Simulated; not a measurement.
YS: several calculations on one system

## 1. Relaxation

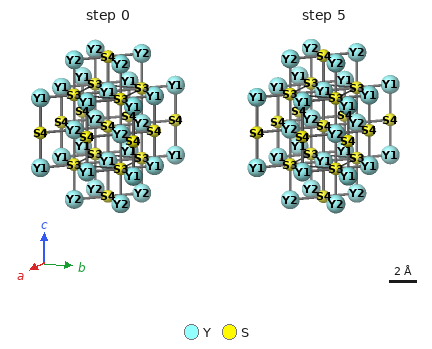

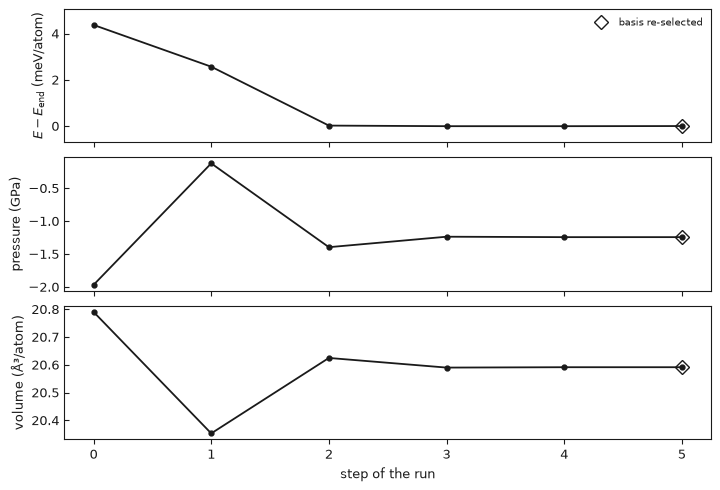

First and last geometry of a relaxation of crystalline YS (set up in Immm), with the history of the run. The picture is a ball-and-stick view of the cell of the calculation, seen slightly off an axis.

Case: uniaxial strain along a of +4.5 %; b, c and atoms relaxed.

All numbers below come from an electronic-structure code, DFT PBEsol, scalar-relativistic, plane waves, PAW.

The input:
```yaml
crystal:
  lattice:
    - [2.8530373736, 2.8530373736, 0.0]
    - [-2.6994647877, 2.6994647877, 0.0]
    - [0.0, 0.0, 5.3989295754]
  atoms:
    - { symbol: "Y", position: [0.5, 0.5, 0.0] }
    - { symbol: "Y", position: [0.0, 0.0, 0.5] }
    - { symbol: S, position: [0.0, 0.0, 0.0] }
    - { symbol: S, position: [0.5, 0.5, 0.5] }
basis:
  ecutwfc: 420
kpoints:
  mp_grid: { grid: [14, 14, 10] }
hamiltonian:
  xc: pbesol
scf:
  occupations: { method: gaussian, width: 0.1 }
output:
  forces: true
  stress: true
  eigenvalues: true
  write_density: true
  write_potential: true
  elf: true
  volumetric_format: npy
relax:
  adjacent_minimum: "off"
  f_tol: 0.008
  max_steps: 40
  cell: { stress_tol: 0.015, fix: [a, angles] }
```

Launched with:
```bash
dft run input.yaml --threads 1 --pin off --max-ram 2560MiB --backend cpu --events-out ev --progress --plain --runs-dir out
```

Q: What do the curves and the structures tell?

A: It converged. The atoms keep their places relative to the cell (all moves are under 0.005 Å). The volume changes by −1.0 %, with a unchanged at 4.035 Å, b 3.818 → 3.748 Å (−1.8 %), c 5.399 → 5.447 Å (+0.9 %). Among the contacts that change: Y1–S4 2.699 → 2.724 Å, Y1–S3 2.777 → 2.753 Å. The space group stays Immm (No. 71). The energy falls by 4.4 meV per atom in 4 accepted moves (5 points after the start). All forces vanish by symmetry, so only the cell relaxes. The pressure goes from −1.97 to −1.24 GPa. At 1 point the geometry stayed and the basis and grid were re-selected for the new cell (energy shift of less than 0.05 meV per atom at most each time).

## 2. Relaxation

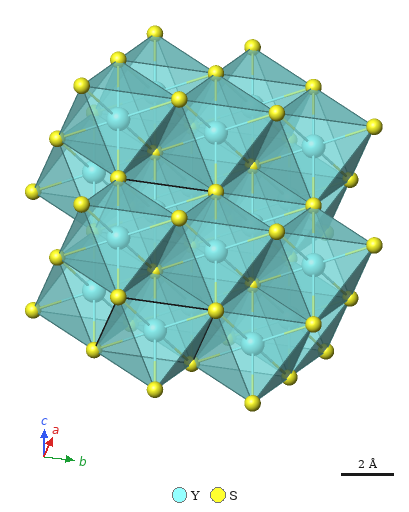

Crystalline YS (set up in Immm), before the relaxation. The picture is a polyhedral view of the cell of the calculation, repeated 1 × 2 × 2 with one cell outlined, seen from a free direction.

Case: uniaxial strain along a of -1.5 %; b, c and atoms relaxed.

All numbers below come from DFT PBEsol, scalar-relativistic, plane waves, PAW.

The input:
```yaml
crystal:
  lattice:
    - [2.6892266153, 2.6892266153, 0.0]
    - [-2.7404174773, 2.7404174773, 0.0]
    - [0.0, 0.0, 5.4808349546]
  atoms:
    - { symbol: "Y", position: [0.5, 0.5, 0.0] }
    - { symbol: "Y", position: [0.0, 0.0, 0.5] }
    - { symbol: S, position: [0.0, 0.0, 0.0] }
    - { symbol: S, position: [0.5, 0.5, 0.5] }
basis:
  ecutwfc: 420
kpoints:
  mp_grid: { grid: [14, 14, 10] }
hamiltonian:
  xc: pbesol
scf:
  occupations: { method: gaussian, width: 0.1 }
output:
  forces: true
  stress: true
  eigenvalues: true
relax:
  adjacent_minimum: "off"
  f_tol: 0.008
  max_steps: 40
  cell: { stress_tol: 0.015, fix: [a, angles] }
```

Command:
```bash
dft run input.yaml --threads 1 --pin off --max-ram 2560MiB --backend cpu --events-out ev --progress --plain --runs-dir out
```

Q: Predict the outcome.

A: The energy falls by 0.7 meV per atom in 2 accepted moves (3 points after the start). All forces vanish by symmetry, so only the cell relaxes. The pressure goes from 0.77 to 0.38 GPa. At 1 point the geometry stayed and the basis and grid were re-selected for the new cell (energy shift of less than 0.05 meV per atom at most each time). No atom moves by more than 0.005 Å relative to the cell. The volume changes by +0.3 %, with a unchanged at 3.803 Å, b 3.876 → 3.904 Å (+0.7 %), c 5.481 → 5.459 Å (−0.4 %). Among the contacts that change: Y1–S4 2.740 → 2.730 Å, Y1–S3 2.715 → 2.725 Å. The space group stays Immm (No. 71). Cost: 86 s on 1 thread of Intel(R) Xeon(R) Platinum 8488C (Sapphire Rapids), on a shared host, peak memory 0.83 GiB.

History of the run:

```tsv
step	E − E(0), meV/atom	pressure, GPa	volume, Å³/atom	note
0	0.00	0.77	20.196	
1	-0.56	0.15	20.308	
2	-0.73	0.38	20.265	
3	-0.73	0.38	20.265	same geometry, new basis
```

## 3. Series

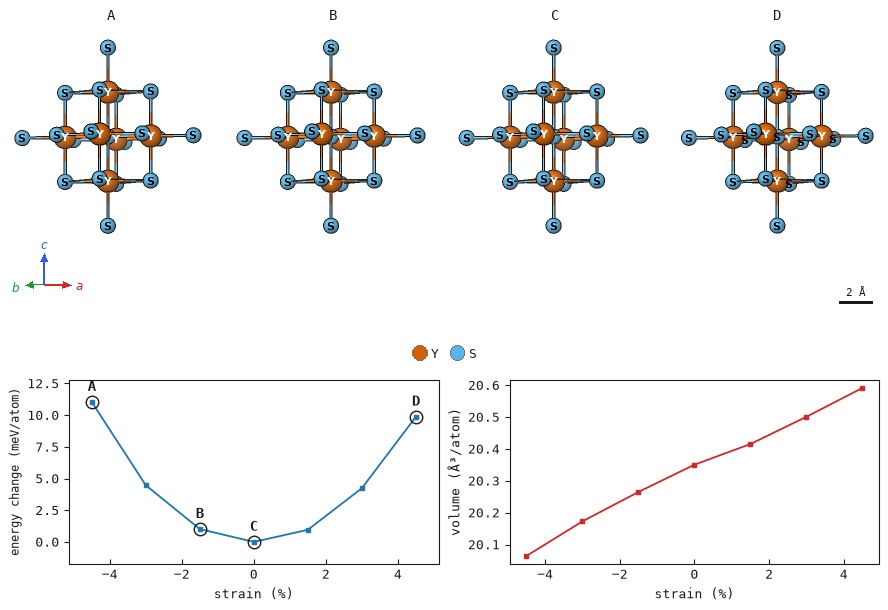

Members of a series of calculations on solid YS (set up in Fm-3m), marked on the first curve. The picture is a ball-and-stick view of the cell of the calculation, seen from a free direction.

Theory: DFT PBEsol, scalar-relativistic, plane waves, PAW. (plane-wave cutoff 420 eV; k-point mesh 14 × 14 × 10; occupations gaussian; smearing width 0.1 eV; no spin polarisation)

> Describe the series.

Uniaxial strain along a; b, c and atoms relaxed. A (strain −4.5 %): energy change 11.0 meV/atom, volume 20.06 Å³ per atom. B (strain −1.5 %): energy change 1.0 meV/atom, volume 20.26 Å³ per atom. C (strain 0.0 %): energy change 0.0 meV/atom, volume 20.35 Å³ per atom. D (strain 4.5 %): energy change 9.9 meV/atom, volume 20.59 Å³ per atom. The rest compares A with D. Cell: a 3.687 → 4.035 Å (+9.4 %), b 3.985 → 3.748 Å (−6.0 %), c 5.462 → 5.447 Å (−0.3 %). Volume +2.6 %. Among the bonded contacts that change: S–Y 2.715 → 2.753 Å, S–Y 2.731 → 2.724 Å.
